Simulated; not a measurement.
Consider Na2CO3.

Input

```
crystal:
  lattice:
    - [4.4525, -2.6185, 0.0]
    - [4.4525, 2.6185, 0.0]
    - [-1.1865635677, 0.0, 5.9274017832]
  atoms:
    - { symbol: Na, position: [0.0, 0.0, 0.0] }
    - { symbol: Na, position: [0.0, 0.0, 0.5] }
    - { symbol: Na, position: [0.67047, 0.67047, 0.7478] }
    - { symbol: Na, position: [0.32953, 0.32953, 0.2522] }
    - { symbol: C, position: [0.6645, 0.6645, 0.2497] }
    - { symbol: C, position: [0.3355, 0.3355, 0.7503] }
    - { symbol: O, position: [0.8079, 0.3967, 0.2859] }
    - { symbol: O, position: [0.6033, 0.1921, 0.7141] }
    - { symbol: O, position: [0.1921, 0.6033, 0.7141] }
    - { symbol: O, position: [0.3967, 0.8079, 0.2859] }
    - { symbol: O, position: [0.7894, 0.7894, 0.1781] }
    - { symbol: O, position: [0.2106, 0.2106, 0.8219] }
kpoints:
  mp_grid: { grid: [5, 5, 4] }
scf:
  occupations: { method: fermi_dirac, width: 0.02 }
hamiltonian:
  xc: pbe
  pseudopotentials: { kind: paw }
output:
  forces: true
  stress: true
  populations: true
  efg:
    quadrupole_moments_barn: { Na: 0.104, O: -0.02558 }
    contact_densities: true
  write_density: true
  write_potential: true
  elf: true
  volumetric_format: npy
relax:
  f_tol: 0.02
  max_steps: 60
```

Run with:

```sh
dft run input.yaml --threads 1 --pin off --max-ram 2560MiB --backend cpu --events-out ev --progress --plain --runs-dir out
```

Below, planes, directions and counts refer to the conventional cell (a = 8.90 Å, b = 5.24 Å, c = 6.04 Å, α = 90.00°, β = 101.32°, γ = 90.00°).

The fields are those of the relaxed geometry.

Space group C2/m; computed pressure about 2 GPa in this cell.

All numbers below come from DFT, PBE, plane-wave PAW, default files, scalar-relativistic.

What can the converged valence pseudo-density and electron localisation function tell about the bonding?

C–O (1.29 Å): ρ at the midpoint is about 2.8 e/Å³; the ELF peaks at about 0.85 between the atoms.

Metal or insulator at this level of theory?

It is gapped, with a Kohn–Sham gap of 4.0 eV at the computed k-points, an upper bound to the gap of this method.

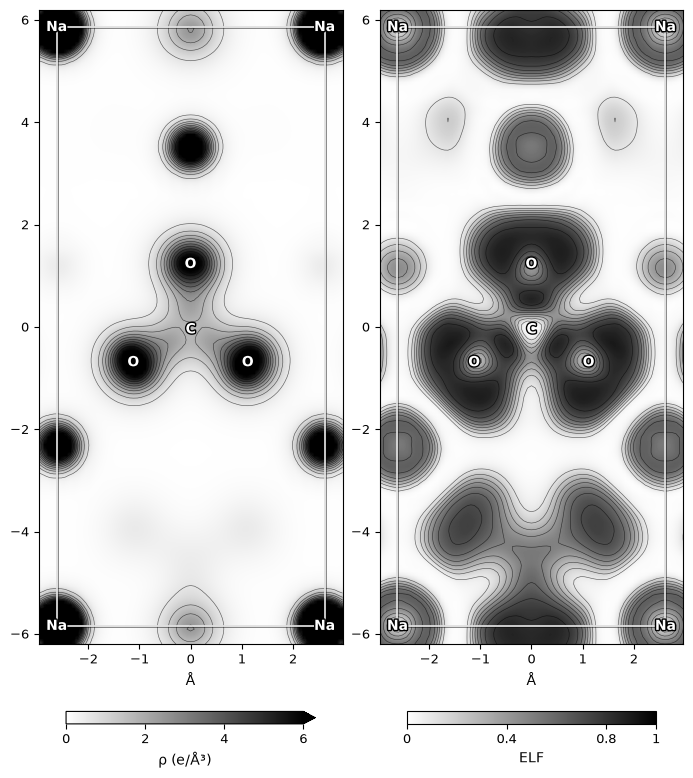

Computed valence pseudo-density and electron localisation function on the (101) plane of the conventional cell, in this order. Atoms just off the plane (Na, 0.4 Å away, C, 0.8 Å away and O, 0.5 Å away) can leave unmarked features too.

The density is the valence pseudo-density of a PAW calculation; it isn't the true density close to the nuclei.

Run time: the run behind this (12 atoms in its input) took 66 s of wall time on one thread of Arm Neoverse V2. The host was shared, and the program was a development build.
